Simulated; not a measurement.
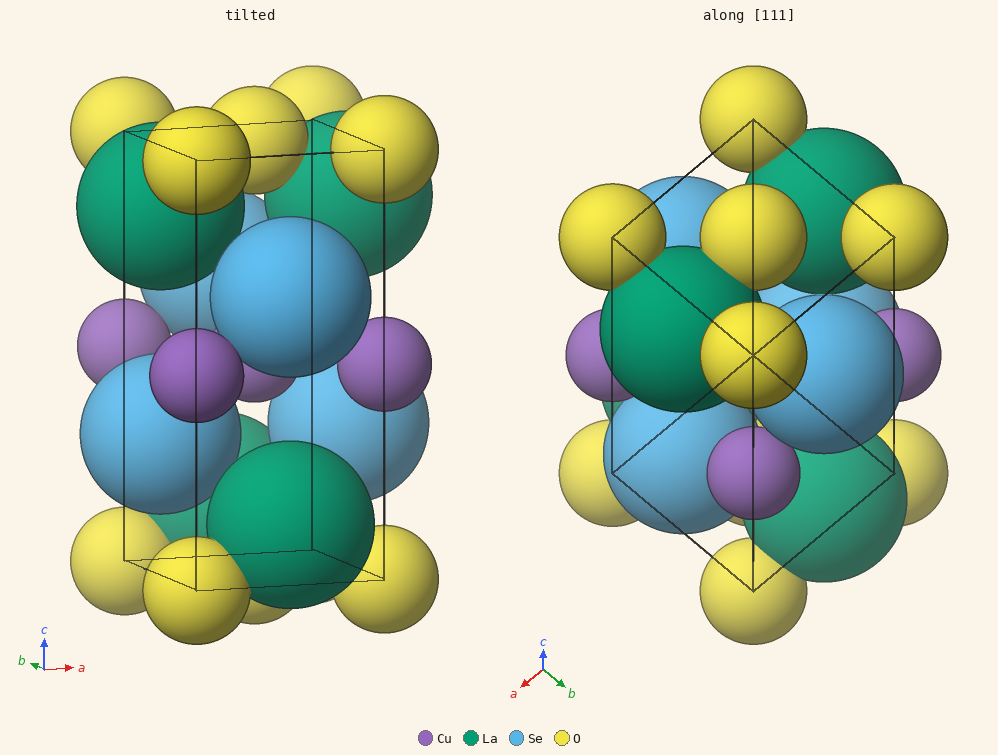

A space-filling rendering, viewed slightly off an axis and along [111]. One conventional unit cell is framed, with atoms on its boundary repeated. Cell: a = 4.099 Å, b = 4.099 Å, c = 8.867 Å, α = 90.00°, β = 90.00°, γ = 90.00°.

Notes on the structure:

- The structure is one of LaCuSeO.
- Its lattice is primitive tetragonal, its space group P4/nmm (No. 129).
- Counting shared atoms by their share gives 2 La, 2 Cu, 2 Se, 2 O, or 8 atoms.

Shown is a structure as deposited in the Crystallography Open Database, scaled to 102.4 % of the listed volume, as it stood before any relaxation. It went into a calculation with the program.

Time and hardware: the run behind this (8 atoms in its input) took 61 s of wall time on 4 threads (processor not recorded). The program was a development build.
